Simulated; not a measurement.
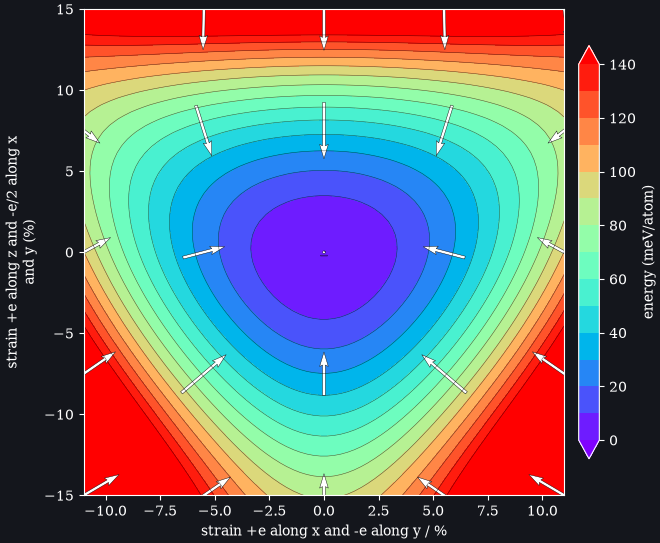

Energy landscape of Ni (Fm-3m, No. 225; 1 atom in the cell). 
- The energy is mapped over two homogeneous strains (x, y and z along the cube axes).
- The first coordinate is: strain +e along x and -e along y; the second: strain +e along z and -e/2 along x and y.
- Nothing is relaxed (symmetry fixes all fractional coordinates).
- The grid has 5 × 5 points; 15 points were computed and 10 follow by symmetry.
- Points are written as (first, second).
- Energies are in meV/atom, from the lowest grid point.
- The electronic state followed may not be the lowest one.
- Level of theory: DFT LDA, scalar-relativistic, plane waves, PAW. Settings: cutoff 520 eV, k-mesh 22×22×22, gaussian smearing 0.15 eV, spin-polarised.

Drawn: filled contours, arrows along the force (downhill), their lengths compressed, one colour for all values above the top of the scale. Between grid points the surface is interpolated. 

> What does the map say about the system?

The lowest grid point is at (0.0 %, 0.0 %). It is the only kind of minimum in the scanned range. The highest grid point, (−11.0 %, −15.0 %), lies 284 meV/atom above the lowest. Round the minimum the two coordinates are nearly uncoupled.

Time for the 15 points that were run: 13 min on 1 thread of Intel(R) Xeon(R) Platinum 8259CL CPU @ 2.50GHz (Skylake/Cascade Lake), on a shared host.

PAW datasets: the set soft_1.
